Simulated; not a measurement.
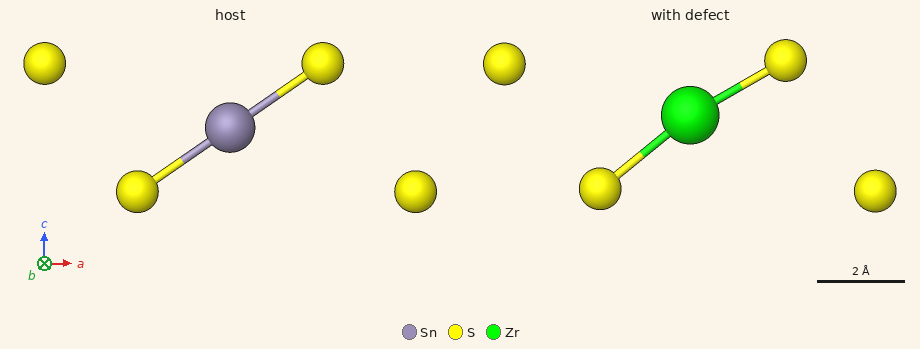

Left: perfect SnS₂. Right: the same region with one point defect, after relaxing the atoms in a supercell of 27 sites. Style: ball-and-stick. Shown: the atoms within 4.6 Å of one point, in a slice 3.4 Å thick across the line of sight, along the b axis.

Computed with DFT PBE, scalar-relativistic, plane waves, PAW. Settings: plane-wave cutoff 420 eV; k-point mesh 2 × 2 × 2; occupations gaussian; smearing width 0.01 eV; mesh shifted by (0.5, 0.5, 0.5); no spin polarisation. The cell is small and the k-mesh coarse, so the numbers are rough. The axes drawn are those of the host's conventional cell.

> What kind of defect was made?

A tin atom is replaced by zirconium.

The charge state of the cell is 0.

> What does the relaxation do around it?

In the host the Sn atom has 6 S at 2.60 Å; the Zr atom ends with 6 S at 2.54 to 2.68 Å. Of the host's atoms, a sulfur atom moves furthest from its site, by 0.10 Å. The Zr atom itself moves about 0.30 Å from where it was put, the exact value depending on how a shift of the host is counted.

Wall-clock times with 27 atoms in the input, where recorded: PBE single point, 3.7 s; PBE relaxation, 54 s. They ran on 4 threads of Intel Xeon 6975P-C (Granite Rapids). This isn't a like-for-like benchmark. The machines were shared with other jobs. The program was a development build.
